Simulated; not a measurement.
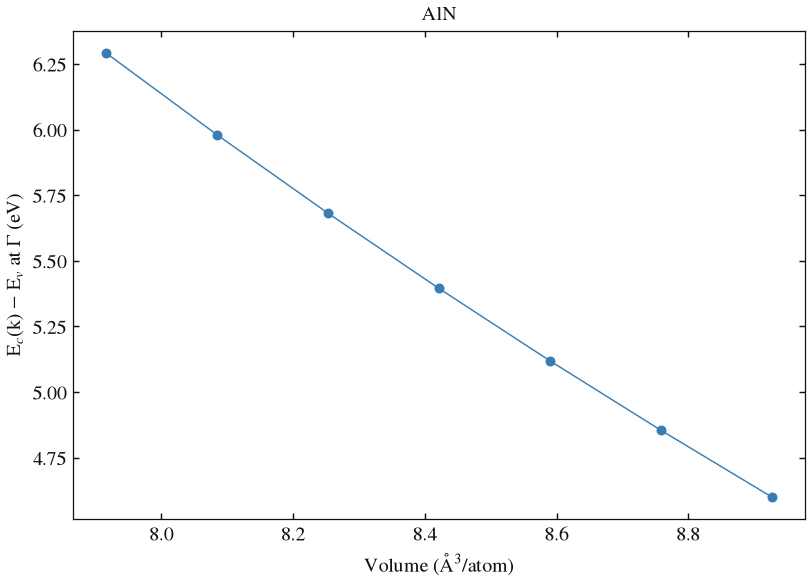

Lowest conduction level at Γ, counted from the valence-band top at Γ.

System: rocksalt AlN, space group Fm-3m, 2 atoms in the primitive cell. The cell is scaled uniformly. Method: PBEsol, all-electron LAPW, no spin polarisation, no spin-orbit coupling, 11×11×11 k mesh, Fermi-Dirac smearing of 0.05 eV.

### How does this level move from 7.92 Å³/atom to 8.93 Å³/atom?

Γ falls by 1.69 eV.

### What is the deformation potential dE/d ln V?

A straight line against ln V has a slope of −14.1 eV at Γ.

The values:
| volume | Γ (eV) | pressure (GPa) |
| --- | --- | --- |
| 7.92 Å³/atom | 6.29 | 12.7 |
| 8.08 Å³/atom | 5.98 | 6.4 |
| 8.25 Å³/atom | 5.68 | 0.7 |
| 8.42 Å³/atom | 5.39 | −4.4 |
| 8.59 Å³/atom | 5.12 | −9.1 |
| 8.76 Å³/atom | 4.85 | −13.2 |
| 8.93 Å³/atom | 4.60 | −17.0 |

The smallest gap on the k mesh is 5.09, 4.89, 4.69, 4.50, 4.32, 4.14 and 3.97 eV in turn; it lies up to 1.20 eV under the lowest value plotted. LDA, GGA and most meta-GGA functionals understate gaps. The usual form of AlN is wurtzite. A mesh with an odd division misses points of the zone boundary, where a smaller gap can lie.

Wall time of the runs with 2 atoms in the input: PBEsol single point (6 runs), 2.8 to 3.1 s each; PBEsol band structure, 4.2 s. They ran on one thread of Intel Xeon 6975P-C (Granite Rapids). This isn't a like-for-like benchmark. The hosts were shared with other jobs. The program was a development build.
